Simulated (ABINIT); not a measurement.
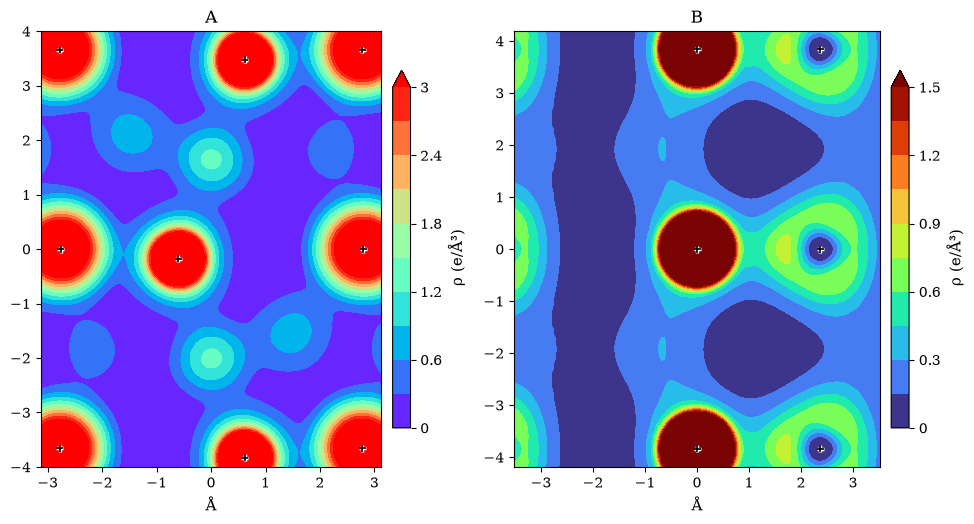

The valence charge density (pseudo) of 2 systems, each on a plane through atoms (crosses mark nuclei in the plane).

The calculation used ABINIT 10.8.3, Kohn-Sham DFT of a periodic cell, PBEsol, JTH PAW PBE v2.0.

System 1: HfO₂, the (011̄) plane of the conventional cell. Space group Pnma; a cell that goes back to a database of computed crystals (as listed there, or changed since), not necessarily the ambient phase; computed pressure about −9 GPa in this cell.

```cif
data_structure
_symmetry_space_group_name_H-M 'P 1'
_symmetry_Int_Tables_number 1
_cell_length_a 5.5564
_cell_length_b 3.3336
_cell_length_c 6.5050
_cell_angle_alpha 90.000
_cell_angle_beta 90.000
_cell_angle_gamma 90.000
_cell_volume 120.49
loop_
_atom_site_label
_atom_site_type_symbol
_atom_site_fract_x
_atom_site_fract_y
_atom_site_fract_z
_atom_site_occupancy
Hf1 Hf 0.74868 0.75000 0.60787 1
Hf2 Hf 0.25132 0.25000 0.39213 1
Hf3 Hf 0.24868 0.75000 0.89213 1
Hf4 Hf 0.75132 0.25000 0.10787 1
O1 O 0.63950 0.25000 0.42340 1
O2 O 0.36050 0.75000 0.57660 1
O3 O 0.13950 0.25000 0.07660 1
O4 O 0.86050 0.75000 0.92340 1
O5 O 0.52079 0.25000 0.84145 1
O6 O 0.47921 0.75000 0.15855 1
O7 O 0.02079 0.25000 0.65855 1
O8 O 0.97921 0.75000 0.34145 1
```

System 2: GaP, the (11̄0) plane of the conventional cell. Space group P6₃mc; a cell that goes back to a database of computed crystals (as listed there, or changed since), not necessarily the ambient phase.

```yaml
crystal:
  lattice:
    - [3.84172, 0.00000, 0.00000]
    - [-1.92086, 3.32703, 0.00000]
    - [0.00000, 0.00000, 6.33293]
  atoms:
    - { symbol: Ga, position: [0.33333, 0.66667, 0.00005] }
    - { symbol: Ga, position: [0.66667, 0.33333, 0.50005] }
    - { symbol: P, position: [0.33333, 0.66667, 0.37395] }
    - { symbol: P, position: [0.66667, 0.33333, 0.87395] }
```

Q: Match each panel to its system.

A: Panel A is system 1, HfO₂: the plane holds Hf and O. Hf–O (2.17 Å): the density is about 0.65 e/Å³ at the midpoint. Panel B is system 2, GaP: the plane holds Ga and P. Ga–P (2.37 Å): ρ at the midpoint is about 0.54 e/Å³.

Of two timed runs behind this (PBEsol band structure; inputs of 4 to 12 atoms), the shorter took 2.2 min of wall time and the longer 13 min, on one thread of AMD EPYC 9R45 (Zen 5) or Arm Neoverse V1. Launch command: `abinit run.abi > log 2>&1`. The hosts were shared, so the times are rough.
